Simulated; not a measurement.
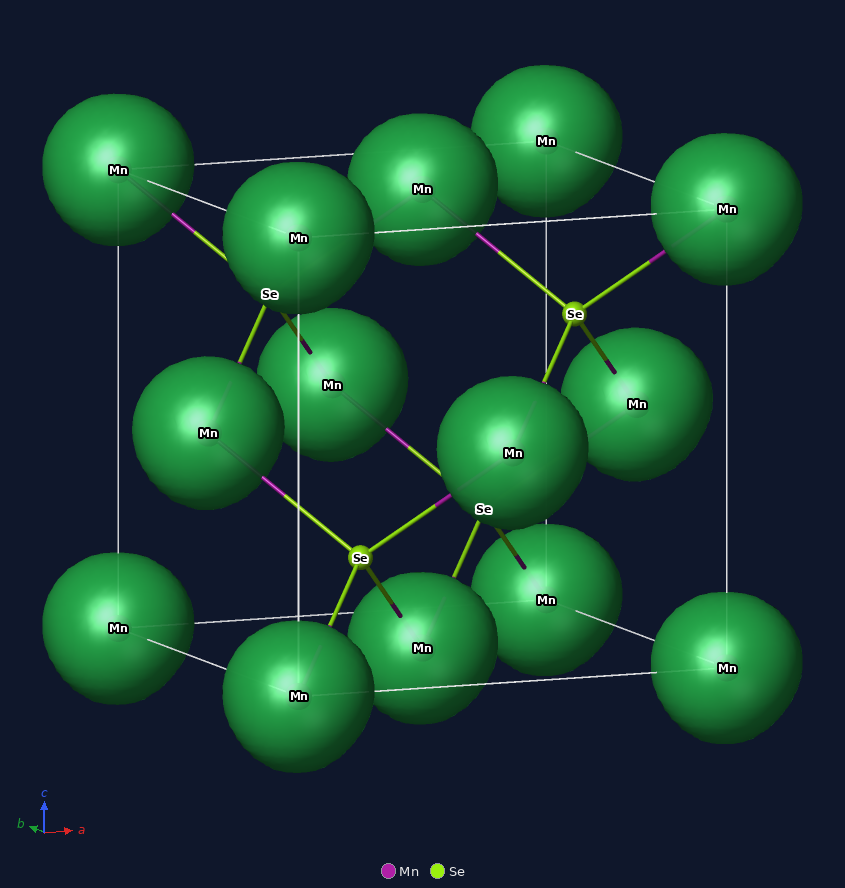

The picture shows: MnSe. Isosurface of the spin density (up minus down) at +0.2 e/Å³ (green), seen slightly off an axis. Sticks mark near contacts.

Space group F-43m; spin-polarised.

Computed with DFT r2SCAN, scalar-relativistic, plane waves, PAW.

The density is the valence pseudo-density of a PAW calculation; it isn't the true density close to the nuclei.

**Which atoms carry the moments, and with what signs?**

The largest spin moments sit on Mn: +4.4 μB (×4) in one cell of 8 atoms, with smaller moments on other sites: Se (up to +0.07 μB): parallel main moments, as the calculation's own cell holds one site of this kind. The cell of the calculation (2 atoms) carries 5.0 μB of net spin moment.

Cost: the run behind this (2 atoms in its input) took 1.7 min on one thread of Arm Neoverse V1, with a peak memory of 0.6 GiB. The host was shared with other jobs. The program was a development build.
